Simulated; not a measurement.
**Ba$_{7}$ScTi$_{8}$O$_{24}$ (charge +1): field-gradient calculation (part 3 of 3)**

Ba$_{7}$ScTi$_{8}$O$_{24}$ (defect cell, 40 atoms in the cell, total charge +1); DFT, PBE, plane waves, PAW, no spin polarisation; cutoff 420 eV, 3×3×3 k-mesh, Fermi–Dirac smearing of 0.01 eV. The structure derives from an entry of the Crystallography Open Database.

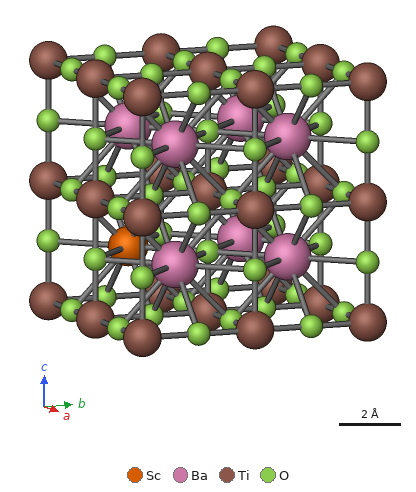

Fig. 1: The structure (ball-and-stick view of the cell of the calculation, seen slightly off an axis).

### File rho_z.tsv, continued
```
1.632074	5.908532e-1
1.780444	7.193653e-1
1.928815	7.949884e-1
2.077185	7.949884e-1
2.225556	7.193653e-1
2.373926	5.908532e-1
2.522296	4.508724e-1
2.670667	3.341389e-1
2.819037	2.522398e-1
2.967407	2.097387e-1
3.115778	2.146615e-1
3.264148	2.879516e-1
3.412519	4.666325e-1
3.560889	7.703548e-1
3.709259	1.136542e0
3.857630	1.428654e0
4.006000	1.537911e0
4.154370	1.429665e0
4.302741	1.137505e0
4.451111	7.709498e-1
4.599481	4.678702e-1
4.747852	2.916597e-1
4.896222	2.231944e-1
5.044593	2.252609e-1
5.192963	2.738963e-1
5.341333	3.540938e-1
5.489704	4.552243e-1
5.638074	5.687200e-1
5.786444	6.721102e-1
5.934815	7.342361e-1
6.083185	7.342361e-1
6.231556	6.721102e-1
6.379926	5.687200e-1
6.528296	4.552243e-1
6.676667	3.540938e-1
6.825037	2.738963e-1
6.973407	2.252609e-1
7.121778	2.231944e-1
7.270148	2.916597e-1
7.418519	4.678702e-1
7.566889	7.709498e-1
7.715259	1.137505e0
7.863630	1.429665e0
```

### File v_z.tsv
```
# z_ang	v_es[eV]	v_tot[eV]
# format = dft-planar-average/11
# xc	pbe
# density_cutoff_ev	1680
# datasets	Sc=:simpson_from_first_knot:soft	Ba=:simpson_from_first_knot:soft	Ti=:simpson_from_first_knot:soft	O=:simpson_from_first_knot:soft
# lattice	8.012000000	0.000000000	0.000000000
# lattice	0.000000000	8.012000000	0.000000000
# lattice	0.000000000	0.000000000	8.012000000
# sites	40
# site	21	2.003000000	2.003000000	2.003000000
# site	56	2.003000000	2.003000000	6.009000000
# site	56	2.003000000	6.009000000	2.003000000
# site	56	2.003000000	6.009000000	6.009000000
# site	56	6.009000000	2.003000000	2.003000000
# site	56	6.009000000	2.003000000	6.009000000
# site	56	6.009000000	6.009000000	2.003000000
# site	56	6.009000000	6.009000000	6.009000000
# site	22	0.000000000	0.000000000	0.000000000
# site	22	0.000000000	0.000000000	4.006000000
# site	22	0.000000000	4.006000000	0.000000000
# site	22	0.000000000	4.006000000	4.006000000
# site	22	4.006000000	0.000000000	0.000000000
# site	22	4.006000000	0.000000000	4.006000000
# site	22	4.006000000	4.006000000	0.000000000
# site	22	4.006000000	4.006000000	4.006000000
# site	8	2.003000000	0.000000000	0.000000000
# site	8	2.003000000	0.000000000	4.006000000
# site	8	2.003000000	4.006000000	0.000000000
# site	8	2.003000000	4.006000000	4.006000000
# site	8	6.009000000	0.000000000	0.000000000
# site	8	6.009000000	0.000000000	4.006000000
# site	8	6.009000000	4.006000000	0.000000000
# site	8	6.009000000	4.006000000	4.006000000
# site	8	0.000000000	2.003000000	0.000000000
# site	8	0.000000000	2.003000000	4.006000000
# site	8	0.000000000	6.009000000	0.000000000
# site	8	0.000000000	6.009000000	4.006000000
# site	8	4.006000000	2.003000000	0.000000000
# site	8	4.006000000	2.003000000	4.006000000
# site	8	4.006000000	6.009000000	0.000000000
# site	8	4.006000000	6.009000000	4.006000000
# site	8	0.000000000	0.000000000	2.003000000
# site	8	0.000000000	0.000000000	6.009000000
# site	8	0.000000000	4.006000000	2.003000000
# site	8	0.000000000	4.006000000	6.009000000
# site	8	4.006000000	0.000000000	2.003000000
# site	8	4.006000000	0.000000000	6.009000000
# site	8	4.006000000	4.006000000	2.003000000
# site	8	4.006000000	4.006000000	6.009000000
0.000000	-3.150881e-1	-1.407643e1
0.148370	3.260078e-1	-1.320590e1
0.296741	2.151116e0	-1.075875e1
0.445111	4.681177e0	-7.233352e0
0.593481	7.609854e0	-3.106836e0
0.741852	9.725180e0	1.548781e-1
0.890222	1.046184e1	1.471152e0
1.038593	1.027522e1	1.341817e0
1.186963	9.356094e0	1.676156e-1
1.335333	7.855898e0	-1.954874e0
1.483704	5.678873e0	-4.922800e0
1.632074	3.503107e0	-7.870006e0
1.780444	1.757484e0	-1.018589e1
1.928815	7.612322e-1	-1.148711e1
2.077185	7.612322e-1	-1.148711e1
2.225556	1.757484e0	-1.018589e1
2.373926	3.503107e0	-7.870006e0
2.522296	5.678873e0	-4.922800e0
2.670667	7.855898e0	-1.954874e0
2.819037	9.356094e0	1.676156e-1
2.967407	1.027522e1	1.341817e0
3.115778	1.046184e1	1.471152e0
3.264148	9.725180e0	1.548781e-1
3.412519	7.609854e0	-3.106836e0
3.560889	4.681177e0	-7.233352e0
3.709259	2.151116e0	-1.075875e1
3.857630	3.260078e-1	-1.320590e1
4.006000	-3.150881e-1	-1.407643e1
4.154370	3.252290e-1	-1.319974e1
4.302741	2.145850e0	-1.074996e1
4.451111	4.667847e0	-7.236106e0
4.599481	7.585530e0	-3.143599e0
4.747852	9.683699e0	5.018801e-2
4.896222	1.037690e1	1.251496e0
5.044593	1.011351e1	9.691478e-1
5.192963	9.109696e0	-3.472461e-1
5.341333	7.574083e0	-2.534979e0
5.489704	5.460043e0	-5.458019e0
5.638074	3.427611e0	-8.276511e0
5.786444	1.840141e0	-1.044478e1
5.934815	9.456596e-1	-1.164957e1
6.083185	9.456596e-1	-1.164957e1
6.231556	1.840141e0	-1.044478e1
6.379926	3.427611e0	-8.276511e0
6.528296	5.460043e0	-5.458019e0
6.676667	7.574083e0	-2.534979e0
6.825037	9.109696e0	-3.472461e-1
6.973407	1.011351e1	9.691478e-1
7.121778	1.037690e1	1.251496e0
7.270148	9.683699e0	5.018801e-2
7.418519	7.585530e0	-3.143599e0
7.566889	4.667847e0	-7.236106e0
7.715259	2.145850e0	-1.074996e1
7.863630	3.252290e-1	-1.319974e1
```

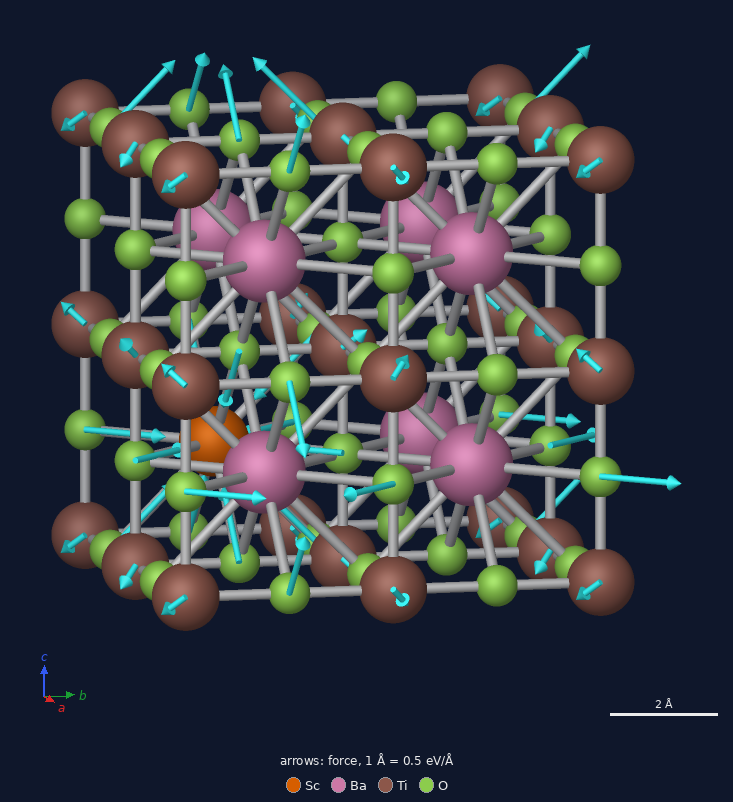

Fig. 2: Forces on the atoms as teal arrows (ball-and-stick view of the cell of the calculation, seen slightly off an axis). The largest act on O17, O18, O19, O20, O25, O26 and 6 more (0.89 eV/Å); all 8 Ti atoms (0.33 eV/Å). Atoms are counted from 1 in the order of the input and aren't labelled in the picture. The geometry is not a stationary point of this energy.

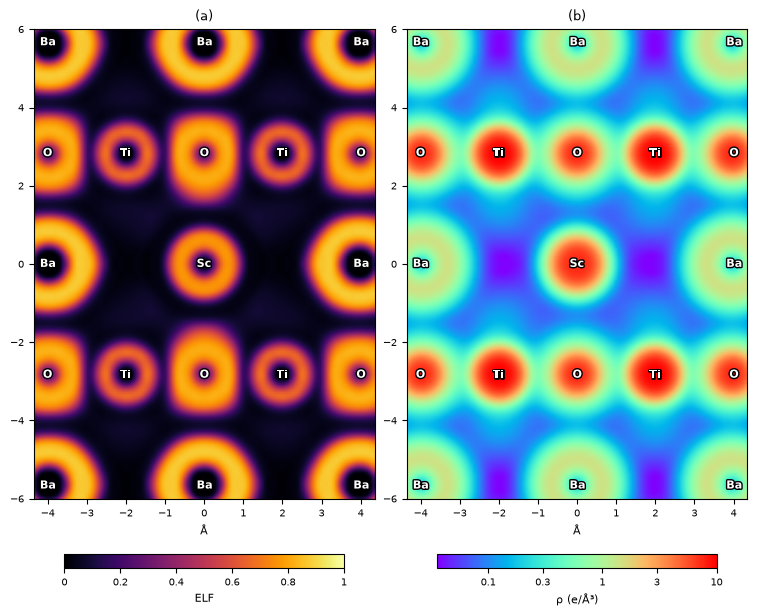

Fig. 3: (a) electron localisation function; (b) valence pseudo-density on the (110) plane of the calculation cell. Atoms in the plane: Sc, Ba, Ti and O. Ti–O (2.00 Å): ρ at the midpoint is about 0.62 e/Å³; the ELF is about 0.20 at the midpoint. Sc–O (2.83 Å): the density is about 0.11 e/Å³ at the midpoint; the ELF is about 0.10 at the midpoint, which marks a contact without a shared pair. Ba–O (2.83 Å): ρ is about 0.19 e/Å³ halfway; the ELF is about 0.10 at the midpoint (ionic bonding with no shared pair). Away from the nuclei the density in this plane falls to 0.04 e/Å³ at its lowest. The strong features right at Sc, Ba and Ti lie inside the PAW spheres (semicore, d or f shells) and say nothing about bonding. The plotted fields are those of the smooth pseudo-waves, so they aren't physical inside the PAW spheres.

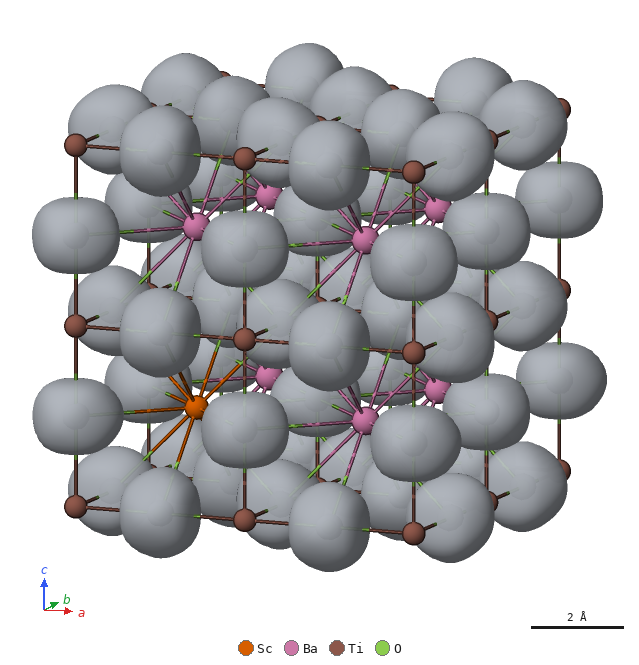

Fig. 4: Isosurface of the ELF at 0.6 (grey), seen slightly off an axis. Core shells and regions of very low density are left out. Sticks mark near contacts. The outline is the calculation cell. Values along some short contacts: Ti–O (2.00 Å): the ELF is about 0.20 at the midpoint. Sc–O (2.83 Å): the ELF is about 0.10 at the midpoint, which marks a largely ionic contact.

The run was set up as follows.

### The input
```yaml
crystal:
  lattice:
    - [8.012, 0.0, 0.0]
    - [0.0, 8.012, 0.0]
    - [0.0, 0.0, 8.012]
  atoms:
    - { symbol: Sc, position: [0.25, 0.25, 0.25] }
    - { symbol: Ba, position: [0.25, 0.25, 0.75] }
    - { symbol: Ba, position: [0.25, 0.75, 0.25] }
    - { symbol: Ba, position: [0.25, 0.75, 0.75] }
    - { symbol: Ba, position: [0.75, 0.25, 0.25] }
    - { symbol: Ba, position: [0.75, 0.25, 0.75] }
    - { symbol: Ba, position: [0.75, 0.75, 0.25] }
    - { symbol: Ba, position: [0.75, 0.75, 0.75] }
    - { symbol: Ti, position: [0.0, 0.0, 0.0] }
    - { symbol: Ti, position: [0.0, 0.0, 0.5] }
    - { symbol: Ti, position: [0.0, 0.5, 0.0] }
    - { symbol: Ti, position: [0.0, 0.5, 0.5] }
    - { symbol: Ti, position: [0.5, 0.0, 0.0] }
    - { symbol: Ti, position: [0.5, 0.0, 0.5] }
    - { symbol: Ti, position: [0.5, 0.5, 0.0] }
    - { symbol: Ti, position: [0.5, 0.5, 0.5] }
    - { symbol: O, position: [0.25, 0.0, 0.0] }
    - { symbol: O, position: [0.25, 0.0, 0.5] }
    - { symbol: O, position: [0.25, 0.5, 0.0] }
    - { symbol: O, position: [0.25, 0.5, 0.5] }
    - { symbol: O, position: [0.75, 0.0, 0.0] }
    - { symbol: O, position: [0.75, 0.0, 0.5] }
    - { symbol: O, position: [0.75, 0.5, 0.0] }
    - { symbol: O, position: [0.75, 0.5, 0.5] }
    - { symbol: O, position: [0.0, 0.25, 0.0] }
    - { symbol: O, position: [0.0, 0.25, 0.5] }
    - { symbol: O, position: [0.0, 0.75, 0.0] }
    - { symbol: O, position: [0.0, 0.75, 0.5] }
    - { symbol: O, position: [0.5, 0.25, 0.0] }
    - { symbol: O, position: [0.5, 0.25, 0.5] }
    - { symbol: O, position: [0.5, 0.75, 0.0] }
    - { symbol: O, position: [0.5, 0.75, 0.5] }
    - { symbol: O, position: [0.0, 0.0, 0.25] }
    - { symbol: O, position: [0.0, 0.0, 0.75] }
    - { symbol: O, position: [0.0, 0.5, 0.25] }
    - { symbol: O, position: [0.0, 0.5, 0.75] }
    - { symbol: O, position: [0.5, 0.0, 0.25] }
    - { symbol: O, position: [0.5, 0.0, 0.75] }
    - { symbol: O, position: [0.5, 0.5, 0.25] }
    - { symbol: O, position: [0.5, 0.5, 0.75] }
total_charge: 1
kpoints:
  mp_grid: { grid: [3, 3, 3] }
scf:
  occupations: { method: fermi_dirac, width: 0.01 }
hamiltonian:
  xc: pbe
  pseudopotentials: { kind: paw }
output:
  forces: true
  stress: true
  populations: true
  efg:
    quadrupole_moments_barn: { Sc: -0.22, Ba: 0.236, Ti: 0.247, O: -0.02558 }
    contact_densities: true
  write_density: true
  write_potential: true
  elf: true
  volumetric_format: npy
basis:
  xc_grid: 4
```

Launched with:
```bash
dft run input.yaml --threads 1 --pin off --max-ram 3072MiB --backend cpu --events-out ev --progress --plain --runs-dir out
```

### Key numbers

```json
{"quantity": "outcome", "value": "converged"}
{"quantity": "electrons treated", "value": "320"}
{"quantity": "free energy", "value": "−77472.2482 eV"}
{"quantity": "Fermi energy", "value": "10.821 eV"}
{"quantity": "gap on the k-point mesh", "value": "1.67 eV"}
{"quantity": "pressure", "value": "0.56 GPa"}
{"quantity": "field gradient V_zz (10²¹ V/m²)", "value": "Sc 0.0000, Ba −0.14, Ba −0.14, Ba −1.53, Ba −0.14, Ba −1.53, Ba −1.53, Ba 0.0000 (the first 8 of 40 sites)"}
{"quantity": "largest force (length of the vector)", "value": "0.892 eV/Å"}
{"quantity": "hardware", "value": "1 thread of Arm Neoverse V1, 24 GiB of memory available, shared host"}
{"quantity": "wall time", "value": "77 s"}
{"quantity": "peak memory", "value": "1.5 GiB"}
```

### Remarks

Settings noted for this run: basis.xc_grid = 4. The program warns: the field gradients leave out spin–orbit coupling.
